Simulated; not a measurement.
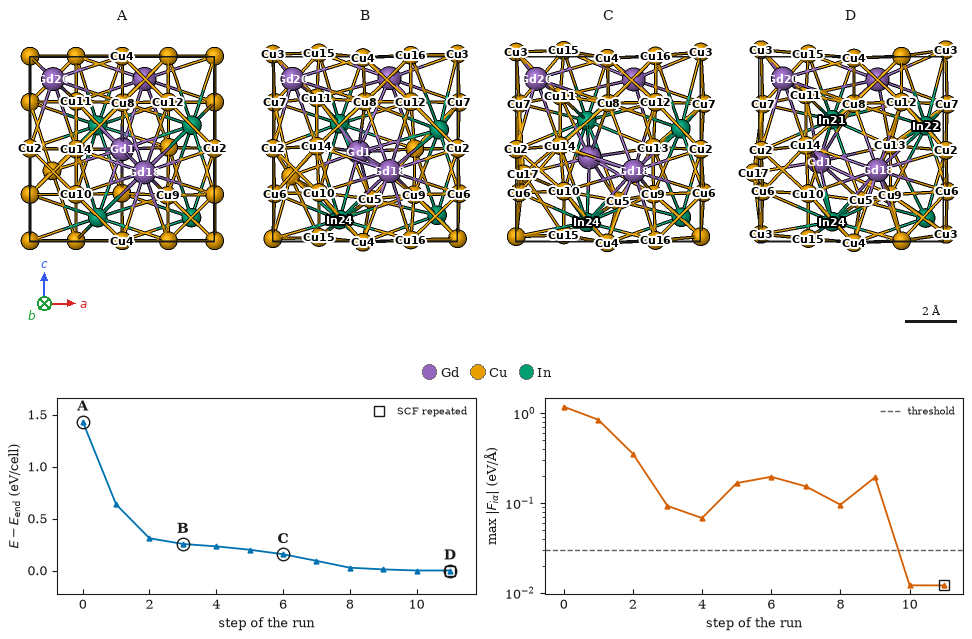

Frames of a relaxation of a defect cell of composition GdInCu$_{4}$, marked on the history of the run. A ball-and-stick model of the cell of the calculation (origin shifted), seen along the b axis.

Atoms near the defect were shaken at random by about 0.03 Å in each direction, so part of the fall in energy undoes that.

Computed with an electronic-structure code, DFT PBE, scalar-relativistic, plane waves, PAW. (plane-wave cutoff 420 eV; k-point mesh 3 × 3 × 3; occupations gaussian; smearing width 0.05 eV; collinear spin; atoms relaxed in a fixed cell; force threshold 0.03 eV/Å; at most 40 steps)

What happens along the run?

Answer. After 10 accepted moves (11 points after the start) the energy has fallen by 1.432 eV per cell of the calculation. The largest force component goes from 1.2 to 0.012 eV/Å. 1 step only repeated the SCF at the same geometry. The atom that moves furthest is a Gd atom (1.45 Å along [−3 1 −1]). By element the largest moves are Gd 1.45 Å, Cu 1.08 Å, In 0.35 Å. The cell doesn't change. Near-neighbour distances that change, for instance: Gd–In 3.057 → 4.671 Å, Cu–In 3.112 → 4.206 Å, Cu–In 3.177 → 4.207 Å, Gd–Gd 3.026 → 3.997 Å. New bonds form, among them: Cu–Cu (3.04 → 2.34 Å). Bonds break, among them: Gd–Gd (3.03 → 4.00 Å), Gd–Gd (3.04 → 4.00 Å), Gd–In (3.06 → 4.67 Å). From step 0 to 3: a Cu atom moves most (0.37 Å), energy −1.177 eV per cell of the calculation. From step 3 to 6: a Gd atom moves most (0.56 Å), energy −98.6 meV per cell of the calculation. From step 6 to 11: a Gd atom moves most (0.58 Å), energy −0.157 eV per cell of the calculation.

| step | E − E(0), meV/atom | largest force component, eV/Å | note |
| --- | --- | --- | --- |
| 0 | 0.00 | 1.1856 |  |
| 1 | -33.20 | 0.8489 |  |
| 2 | -46.77 | 0.3550 |  |
| 3 | -49.05 | 0.0933 |  |
| 4 | -50.01 | 0.0682 |  |
| 5 | -51.36 | 0.1673 |  |
| 6 | -53.15 | 0.1967 |  |
| 7 | -55.80 | 0.1538 |  |
| 8 | -58.56 | 0.0961 |  |
| 9 | -59.23 | 0.1943 |  |
| 10 | -59.68 | 0.0122 |  |
| 11 | -59.68 | 0.0122 | same geometry, SCF repeated |

Limits of the set-up: the periodic images lie only 7.3 Å apart, so the values are limited by the cell's size.

Timing: the PBE relaxation behind this (24 atoms in its input) took 21 min on 8 threads of Arm Neoverse V2, with a peak memory of 5.3 GiB. Launch command: `dft run input.yaml --threads 8 --pin off --max-ram 14336MiB --backend cpu --events-out ev --progress --plain --runs-dir out`. The host was shared with other jobs. The program was a development build.
